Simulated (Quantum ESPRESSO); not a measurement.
## A series of single points on WS₂

System: WS₂ (P6₃/mmc, 6 atoms in the cell).
Method: Kohn-Sham DFT of a periodic cell, PBE, SSSP 1.3 efficiency PBE, no spin polarisation (Quantum ESPRESSO 7.5).

The 7 runs differ only in the geometry, by an even scaling of the cell at fixed fractional positions. The structure derives from an entry of the Crystallography Open Database.

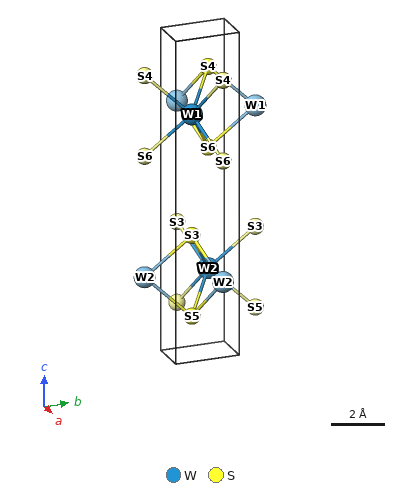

Figure 1. The structure of run 4 (ball-and-stick view of the cell of the calculation, seen slightly off an axis; neighbours outside the cell are drawn fainter; atoms are numbered from 1 in the order of the input).

## Input of run 4
```
&CONTROL
  calculation = 'scf'
  prefix = 'pwscf'
  outdir = './tmp'
  pseudo_dir = './pseudo'
  tprnfor = .true.
  tstress = .true.
  disk_io = 'nowf'
/
&SYSTEM
  ibrav = 0
  nat = 6
  ntyp = 2
  ecutwfc = 55
  ecutrho = 440
  nbnd = 36
  occupations = 'smearing'
  smearing = 'fd'
  degauss = 0.00367493
/
&ELECTRONS
  conv_thr = 1.2d-09
  electron_maxstep = 120
  mixing_beta = 0.5
/
ATOMIC_SPECIES
W    183.8400 W_pbe_v1.2.uspp.F.UPF
S     32.0600 s_pbe_v1.4.uspp.F.UPF
CELL_PARAMETERS angstrom
   3.1800000000    0.0000000000    0.0000000000
  -1.5900000000    2.7539607840    0.0000000000
   0.0000000000    0.0000000000   12.5000000000
ATOMIC_POSITIONS crystal
W      0.6666666667    0.3333333333    0.7500000000
W      0.3333333333    0.6666666667    0.2500000000
S      0.6666666667    0.3333333333    0.3750000000
S      0.3333333333    0.6666666667    0.8750000000
S      0.6666666667    0.3333333333    0.1250000000
S      0.3333333333    0.6666666667    0.6250000000
K_POINTS automatic
10 10 3 0 0 0
```

Command:
```bash
OMP_NUM_THREADS=1 mpirun -n 2 pw.x -nk 2 -in pw.in > pw.out
```

Run 6 differs from it as follows:
```diff
-   3.1800000000    0.0000000000    0.0000000000
-  -1.5900000000    2.7539607840    0.0000000000
-   0.0000000000    0.0000000000   12.5000000000
+   3.2218469041    0.0000000000    0.0000000000
+  -1.6109234521    2.7902012661    0.0000000000
+   0.0000000000    0.0000000000   12.6644925478
```

## Results, with one run withheld

```tsv
run	volume per atom (Å³)	free energy per atom, from the lowest run given (meV)	pressure (GPa)	gap on the mesh (eV)
1	17.150	56.56	14.09	1.06
2	17.515	29.40	9.79	1.08
3	17.880	11.53	5.93	1.11
4	18.245	2.01	2.45	1.12
5	18.610	0.00	−0.67	1.14
6	18.975	?	?	?
7	19.340	15.54	−6.00	1.17
```

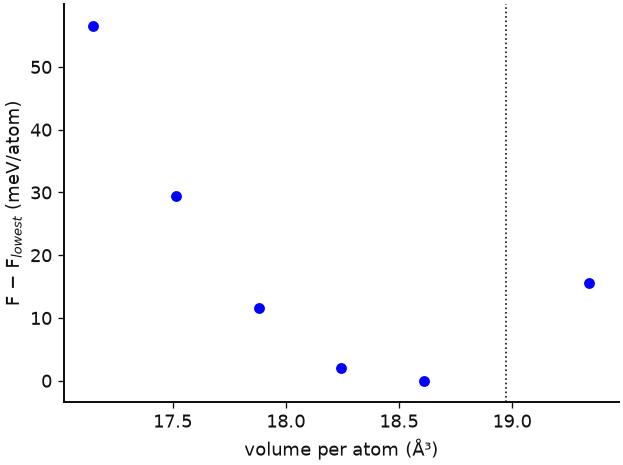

Figure 2. Free energy per atom of the runs given; the dotted line marks run 6.

What should run 6 give?

A cubic polynomial in V^(−2/3) (the Birch–Murnaghan form), fitted to the 6 runs given, misses them by under 0.01 meV per atom. With x = V^(−2/3) − 0.14506 Å⁻², it reads F = 4.8499 + 4448.6 x + 9.8994e+05 x² + 1.3135e+06 x³ (meV per atom). At run 6 it gives 4.73 meV per atom, and the run itself gives 4.74. The slope of the fit gives a pressure −dF/dV of −3.46 GPa there, and the run prints −3.48 GPa. The fit has its minimum at 18.531 Å³ per atom, where V d²F/dV² gives 154 GPa. Cell shape and fractional positions are held, so this is the stiffness under even scaling; the relaxed bulk modulus wasn't computed and can be far lower in a crystal of layers, chains or molecules like this one. The gap on the mesh goes, without turning, from 1.06 eV in run 1 to 1.17 eV in run 7; run 6 has 1.15 eV. These are gaps of this functional on this mesh, which can miss the band edges; they aren't the measured gap.

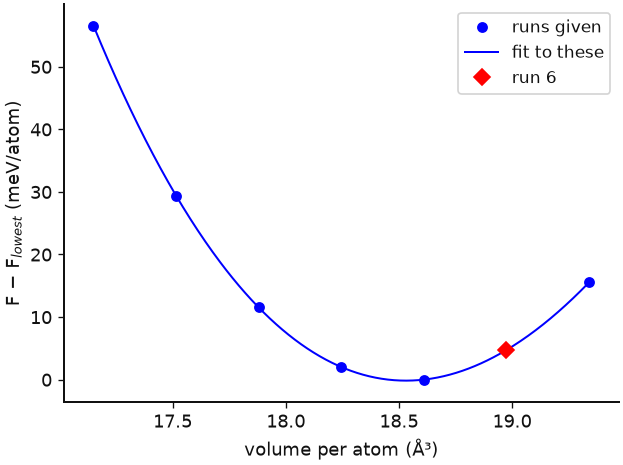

Figure 3. The fit and the withheld run.

## Some lines of the output (run 6)
```
[...]
     total energy              =    -414.99548787 Ry
     total energy              =    -415.02696318 Ry
     total energy              =    -415.03405227 Ry
     total energy              =    -415.03439422 Ry
     total energy              =    -415.03449106 Ry
     total energy              =    -415.03450193 Ry
     total energy              =    -415.03450238 Ry
     total energy              =    -415.03450243 Ry
     total energy              =    -415.03450244 Ry
     the Fermi energy is    11.1367 ev
!    total energy              =    -415.03450244 Ry
     The total energy is F=E-TS. E is the sum of the following terms:
     Computing stress (Cartesian axis) and pressure
          total   stress  (Ry/bohr**3)                   (kbar)     P=      -34.78
```

Notes on the run: negative rho. Spin–orbit coupling is left out, which matters for W.

Run times: 7 timed runs behind this (PBE single point; inputs of 6 atoms) took 80 to 90 s of wall time each (median 84 s), on 2 MPI ranks of Arm Neoverse V1. The hosts were shared with other jobs.
